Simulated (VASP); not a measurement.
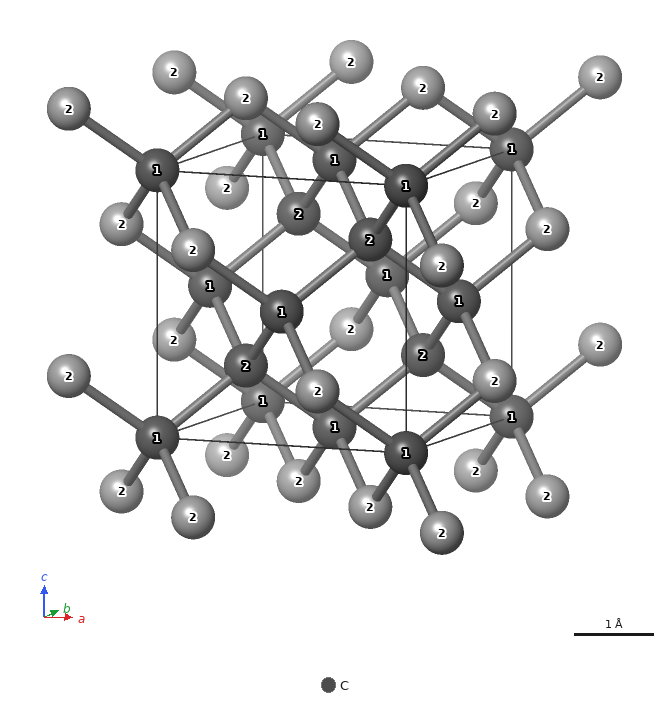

The structure as given in the input (ball-and-stick view of the cell 4 times as large as that of the calculation, set on its symmetry axes, seen slightly off an axis; neighbours outside the cell are drawn fainter; atoms are numbered from 1 in the order of the input). An atom can appear more than once, as a periodic image. Near neighbours in the periodic cell (some may lie outside the picture): C has 4 C at 1.50 Å.

Run report: C, geometry relaxation

C (Fd-3m, 2 atoms in the cell), computed with Kohn-Sham DFT of a periodic cell, LDA, VASP PAW LDA potentials, recommended, no spin polarisation (VASP 6.6.1).

The structure derives from an entry of the Crystallography Open Database.

## OSZICAR
```
N       E                     dE             d eps       ncg     rms          rms(c)
DAV:   1    -0.278842807987E+00   -0.27884E+00   -0.57366E+03  1712   0.113E+03
DAV:   2    -0.210560978399E+02   -0.20777E+02   -0.19953E+02  2472   0.124E+02
DAV:   3    -0.211960980615E+02   -0.14000E+00   -0.14000E+00  1880   0.131E+01
DAV:   4    -0.211963178924E+02   -0.21983E-03   -0.21983E-03  2360   0.517E-01
DAV:   5    -0.211963180333E+02   -0.14093E-06   -0.14093E-06  1800   0.772E-03    0.636E+00
DAV:   6    -0.204447798428E+02    0.75154E+00   -0.60833E-01  1736   0.619E+00    0.371E+00
DAV:   7    -0.201854762492E+02    0.25930E+00   -0.66634E-01  2016   0.645E+00    0.869E-01
DAV:   8    -0.201846993730E+02    0.77688E-03   -0.24703E-03  1688   0.628E-01    0.258E-02
DAV:   9    -0.201846971940E+02    0.21790E-05   -0.14187E-05  2128   0.406E-02    0.237E-02
DAV:  10    -0.201846981407E+02   -0.94674E-06   -0.48942E-07  1808   0.837E-03    0.352E-03
DAV:  11    -0.201846981074E+02    0.33250E-07   -0.18122E-08  1408   0.136E-03
   1 F= -.20184698E+02 E0= -.20184698E+02  d E =-.201847E+02
```

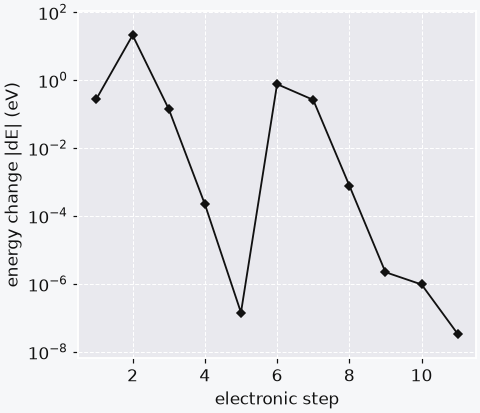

Convergence of the self-consistent field: energy change |dE| against the electronic step. It takes 11 electronic steps. The density is held fixed in the first few steps, and dE rises again when its update begins.

## Parts of OUTCAR
```
PREC = Accurate
   ENCUT = 600
   EDIFF = 1E-7
   ISMEAR = 0
   LREAL = F
   LASPH = T
   NELM = 80
   ISIF = 2
   GGA = CA
   IBRION = 2
   NSW = 40
   EDIFFG = -0.01

 ion  position               nearest neighbor table
   1  0.000  0.000  0.000-   2 1.50   2 1.50   2 1.50   2 1.50
   2  0.250  0.250  0.250-   1 1.50   1 1.50   1 1.50   1 1.50

  LATTYP: Found a face centered cubic cell.
 ALAT       =     3.4617831782

  Lattice vectors:

 A1 = (   0.0000000000,   1.7308915891,   1.7308915891)
 A2 = (   1.7308915891,   0.0000000000,   1.7308915891)
 A3 = (   1.7308915891,   1.7308915891,   0.0000000000)

Analysis of symmetry for initial positions (statically):
=====================================================================
 Subroutine PRICEL returns:
 Original cell was already a primitive cell.

 Routine SETGRP: Setting up the symmetry group for a
 face centered cubic supercell.

 Subroutine GETGRP returns: Found 48 space group operations
 (whereof 24 operations were pure point group operations)
 out of a pool of 48 trial point group operations.

The static configuration has the point symmetry T_d .
 The point group associated with its full space group is O_h .

Analysis of symmetry for dynamics (positions and initial velocities):
=====================================================================
 Subroutine PRICEL returns:
 Original cell was already a primitive cell.

 Routine SETGRP: Setting up the symmetry group for a
 face centered cubic supercell.

 Subroutine GETGRP returns: Found 48 space group operations
 (whereof 24 operations were pure point group operations)
 out of a pool of 48 trial point group operations.

The dynamic configuration has the point symmetry T_d .
 The point group associated with its full space group is O_h .

 Subroutine INISYM returns: Found 48 space group operations
 (whereof 24 operations are pure point group operations),
 and found     1 'primitive' translations

----------------------------------------------------------------------------------------

                                     Primitive cell

  volume of cell :      10.3715

  direct lattice vectors                    reciprocal lattice vectors
     0.000000000  1.730891589  1.730891589    -0.288868467  0.288868467  0.288868467
     1.730891589  0.000000000  1.730891589     0.288868467 -0.288868467  0.288868467
     1.730891589  1.730891589  0.000000000     0.288868467  0.288868467 -0.288868467

  length of vectors
     2.447850360  2.447850360  2.447850360     0.500334862  0.500334862  0.500334862

  position of ions in fractional coordinates (direct lattice)
     0.000000000  0.000000000  0.000000000
     0.250000000  0.250000000  0.250000000

  ion indices of the primitive-cell ions
   primitive index   ion index
                 1           1
                 2           2

----------------------------------------------------------------------------------------

 KPOINTS: regular mesh

Automatic generation of k-mesh.
 Grid dimensions read from file:
 generate k-points for:   14   14   14

 Generating k-lattice:

  Cartesian coordinates                     Fractional coordinates (reciprocal lattice)
    -0.020633462  0.020633462  0.020633462     0.071428571  0.000000000  0.000000000
     0.020633462 -0.020633462  0.020633462     0.000000000  0.071428571  0.000000000
     0.020633462  0.020633462 -0.020633462     0.000000000  0.000000000  0.071428571

  Length of vectors
     0.035738204  0.035738204  0.035738204

  Shift w.r.t. Gamma in fractional coordinates (k-lattice)
     0.000000000  0.000000000  0.000000000

 Subroutine IBZKPT returns following result:
 ===========================================

 Found    104 irreducible k-points:

 Following reciprocal coordinates:
            Coordinates               Weight
  0.000000  0.000000  0.000000      1.000000
  0.071429  0.000000  0.000000      8.000000
  0.142857  0.000000  0.000000      8.000000
  0.214286  0.000000  0.000000      8.000000
  0.285714  0.000000  0.000000      8.000000
  0.357143  0.000000  0.000000      8.000000
  0.428571  0.000000  0.000000      8.000000
  0.500000  0.000000  0.000000      4.000000
  0.071429  0.071429  0.000000      6.000000
  0.142857  0.071429  0.000000     24.000000
  0.214286  0.071429  0.000000     24.000000
  0.285714  0.071429  0.000000     24.000000
  0.357143  0.071429  0.000000     24.000000
  0.428571  0.071429  0.000000     24.000000
  0.500000  0.071429  0.000000     24.000000
 -0.428571  0.071429  0.000000     24.000000
 -0.357143  0.071429  0.000000     24.000000
 -0.285714  0.071429  0.000000     24.000000
 -0.214286  0.071429  0.000000     24.000000
 -0.142857  0.071429  0.000000     24.000000
 -0.071429  0.071429  0.000000     12.000000
  0.142857  0.142857  0.000000      6.000000
  0.214286  0.142857  0.000000     24.000000
  0.285714  0.142857  0.000000     24.000000
 [... further k-points ...]
   k-points           NKPTS =    104   k-points in BZ     NKDIM =    104   number of bands    NBANDS=      8
   number of dos      NEDOS =    301   number of ions     NIONS =      2
   total plane-waves  NPLWV =   8000
   dimension x,y,z NGX =    20 NGY =   20 NGZ =   20
   dimension x,y,z NGXF=    40 NGYF=   40 NGZF=   40
   ions per type =               2
   NGX,Y,Z   is equivalent  to a cutoff of  13.58, 13.58, 13.58 a.u.
   NGXF,Y,Z  is equivalent  to a cutoff of  27.17, 27.17, 27.17 a.u.
 SYSTEM =  unknown system
   PREC   = accura    normal or accurate (medium, high low for compatibility)
   ISTART =      0    job   : 0-new  1-cont  2-samecut
   ICHARG =      2    charge: 1-file 2-atom 10-const
   ISPIN  =      1    spin polarized calculation?
   LNONCOLLINEAR =      F non collinear calculations
   LSORBIT =      F    spin-orbit coupling
   LASPH  =      T    aspherical Exc in radial PAW
   ENCUT  =  600.0 eV  44.10 Ry    6.64 a.u.   4.89  4.89  4.89*2*pi/ulx,y,z
   NELM   =     80;   NELMIN=  2; NELMDL= -5     # of ELM steps
   EDIFF  = 0.1E-06   stopping-criterion for ELM
   LREAL  =      F    real-space projection
   EDIFFG = -.1E-01   stopping-criterion for IOM
   NSW    =     40    number of steps for IOM
   IBRION =      2    ionic relax: 0-MD 1-quasi-New 2-CG
   NFREE  =      1    steps in history (QN), initial steepest desc. (CG)
   ISIF   =      2    stress and relaxation
   ISYM   =      2    0-nonsym 1-usesym 2-fastsym
   POTIM  = 0.5000    time-step for ionic-motion
   TEBEG  =    0.0;   TEEND  =   0.0 temperature during run
   PSTRESS=    0.0 pullay stress
   NELECT =       8.0000    total number of electrons
   NUPDOWN=      -1.0000    fix difference up-down
   EMIN   =  10.00;   EMAX   =-10.00  energy-range for DOS
   EFERMI =   0.00;   METHOD = LEGACY
   ISMEAR =     0;   SIGMA  =   0.03  broadening in eV -4-tet -1-fermi 0-gaus
   EFERMI_NEDOS =   21; number of points for ismear=-14 and -15
   IALGO  =     38    algorithm
   IMIX   =      4    mixing-type and parameters
     AMIX     =   0.40;   BMIX     =  1.00
     AMIX_MAG =   1.60;   BMIX_MAG =  1.00
  volume/ion in A,a.u.               =       5.19        35.00
  Fermi-wavevector in a.u.,A,eV,Ry     =   1.501383  2.837203 30.669604  2.254152
  Thomas-Fermi vector in A             =   2.612761
   LORBIT       =      0    0 simple, 1 ext, 2 COOP (PROOUT), +10 PAW based schemes
   GGA     = CA    functional components
   LHFCALC =     F    Hartree Fock is set to
   AEXX    =    0.0000 exact exchange contribution
   IVDW    =     0    specifies the selected vdW correction
   LEPSILON=     F    determine dielectric tensor
   LRPA    =     F    only Hartree local field effects (RPA)
 conjugate gradient relaxation of ions
 non-spin polarized calculation
 Gauss-broadening in eV      SIGMA  =   0.03
  energy-cutoff  :      600.00
  volume of cell :       10.37
 maximum number of plane-waves:       356
   NGX =  9   NGY =  9   NGZ =  9

 number of electron       8.0000000 magnetization

 Free energy of the ion-electron system (eV)
  ---------------------------------------------------
  ext. energy  EPLUGINS =         0.00000000
  ---------------------------------------------------
  free energy    TOTEN  =       -20.18469811 eV

  energy without entropy =      -20.18469811  energy(sigma->0) =      -20.18469811

 E-fermi :  11.2038     XC(G=0): -13.9380     alpha+bet :-19.6570

 val. band max:       11.0773214223   @ k =   0.0000   0.0000   0.0000
 cond. band min:      15.3989217680   @ k =   0.3571   0.3571   0.0000
 fundamental gap:      4.3216003456
 Fermi energy:        11.2037675516

 k-point     1 :       0.0000    0.0000    0.0000
  band No.  band energies     occupation
      1     -11.4718      2.00000
      2      11.0773      2.00000
      3      11.0773      2.00000
      4      11.0773      2.00000
      5      16.8736      0.00000
      6      16.8736      0.00000
      7      16.8736      0.00000
      8      26.7365      0.00000

 k-point     2 :       0.0714    0.0000    0.0000
  band No.  band energies     occupation
      1     -11.3221      2.00000
      2      10.0825      2.00000
      3      10.8094      2.00000
      4      10.8094      2.00000
      5      17.2231      0.00000
      6      17.2231      0.00000
      7      17.5165      0.00000
      8      26.7762      0.00000

 k-point     3 :       0.1429    0.0000    0.0000
  band No.  band energies     occupation
      1     -10.8736      2.00000
      2       7.9204      2.00000
      3      10.1913      2.00000
      4      10.1913      2.00000
      5      18.0339      0.00000
      6      18.0339      0.00000
      7      18.6774      0.00000
      8      26.8882      0.00000

 k-point     4 :       0.2143    0.0000    0.0000
  band No.  band energies     occupation
      1     -10.1302      2.00000
      2       5.3962      2.00000
      3       9.4998      2.00000
      4       9.4998      2.00000
      5      18.8896      0.00000
      6      18.8896      0.00000
      7      19.6992      0.00000
      8      27.0448      0.00000

 k-point     5 :       0.2857    0.0000    0.0000
  band No.  band energies     occupation
      1      -9.0988      2.00000
      2       2.8234      2.00000
      3       8.8899      2.00000
      4       8.8899      2.00000
      5      19.4931      0.00000
      6      19.4931      0.00000
      7      20.4549      0.00000
      8      27.1912      0.00000

 [... the levels of 18 k-points are left out ...]

 k-point    24 :       0.2857    0.1429    0.0000
  band No.  band energies     occupation
      1      -9.2932      2.00000
      2       4.7264      2.00000
      3       7.4526      2.00000
      4       8.3832      2.00000
      5      17.2807      0.00000
      6      21.7312      0.00000
      7      21.8282      0.00000
      8      24.2837      0.00000

 [... further k-points ...]

------------------------ aborting loop because EDIFF is reached ----------------------------------------

  FORCE on cell =-STRESS in cart. coord.  units (eV):
  Direction    XX          YY          ZZ          XY          YZ          ZX
  --------------------------------------------------------------------------------------
  -------------------------------------------------------------------------------------
  Total        2.0931487      2.0931487      2.0931487      0.0000000      0.0000000     -0.0000000
  in kB      323.3486680    323.3486680    323.3486680      0.0000000      0.0000000     -0.0000000
  external PRESSURE =     323.3486680 kB  Pullay stress =       0.0000000 kB

 VOLUME and BASIS-vectors are now :
 -----------------------------------------------------------------------------
  energy-cutoff  :      600.00
  volume of cell :       10.37
      direct lattice vectors                 reciprocal lattice vectors
     0.000000000  1.730891589  1.730891589    -0.288868467  0.288868467  0.288868467
     1.730891589  0.000000000  1.730891589     0.288868467 -0.288868467  0.288868467
     1.730891589  1.730891589  0.000000000     0.288868467  0.288868467 -0.288868467

 POSITION                                       TOTAL-FORCE (eV/Angst)
 -----------------------------------------------------------------------------------
      0.00000      0.00000      0.00000        -0.000000     -0.000000     -0.000000
      0.86545      0.86545      0.86545         0.000000      0.000000      0.000000
 -----------------------------------------------------------------------------------
    total drift:                                0.000000      0.000000      0.000000

  FREE ENERGIE OF THE ION-ELECTRON SYSTEM (eV)
  ---------------------------------------------------
  free  energy   TOTEN  =       -20.1846981074 eV

  energy  without entropy=      -20.1846981074  energy(sigma->0) =      -20.18469811

 reached required accuracy - stopping structural energy minimisation
```

## CONTCAR
```
C
   1.00000000000000
     0.0000000000000000    1.7308915891000001    1.7308915891000001
     1.7308915891000001    0.0000000000000000    1.7308915891000001
     1.7308915891000001    1.7308915891000001    0.0000000000000000
  C
     2
Direct
     0.0000000000000000    0.0000000000000000    0.0000000000000000
     0.2500000000000000    0.2500000000000000    0.2500000000000000

  0.00000000E+00  0.00000000E+00  0.00000000E+00
  0.00000000E+00  0.00000000E+00  0.00000000E+00
```

This output came from the following input.

## INCAR
```
PREC = Accurate
ENCUT = 600
EDIFF = 1E-7
ISMEAR = 0
SIGMA = 0.03
LREAL = F
LASPH = T
NELM = 80
ALGO = Normal
ISIF = 2
LWAVE = F
LCHARG = F
GGA = CA
IBRION = 2
NSW = 40
EDIFFG = -0.01
```

## KPOINTS
```
regular mesh
0
Gamma
  14 14 14
```

## POSCAR
```
C                                       
1.0
    0.0000000000      1.7308915891      1.7308915891
    1.7308915891      0.0000000000      1.7308915891
    1.7308915891      1.7308915891      0.0000000000
  C             
     2
Direct
     0.0000000000000000    0.0000000000000000    0.0000000000000000
     0.2500000000000000    0.2500000000000000    0.2500000000000000
```

Launch command:
```bash
cat potpaw_LDA.64/C/POTCAR > POTCAR
mpirun -np 1 vasp_std > vasp.out
```

## Results in brief

| quantity | value |
| --- | --- |
| outcome | converged |
| space group (tolerance 0.01 Å) | Fd-3m (227) |
| electrons treated | 8 |
| free energy | −20.1847 eV |
| gap on the k-point mesh | 4.32 eV |
| pressure | 32.33 GPa |
| final volume | 10.37 Å³ |
| largest force (length of the vector) | under 0.001 eV/Å |
| hardware | 1 thread of Intel Xeon (Sapphire Rapids), 128 GiB of memory available, shared host |
| wall time | 8.2 s |
| peak memory | 0.11 GiB |

## Notes

The cell is under a pressure of 32 GPa at this level, so it is not at its volume of zero pressure.
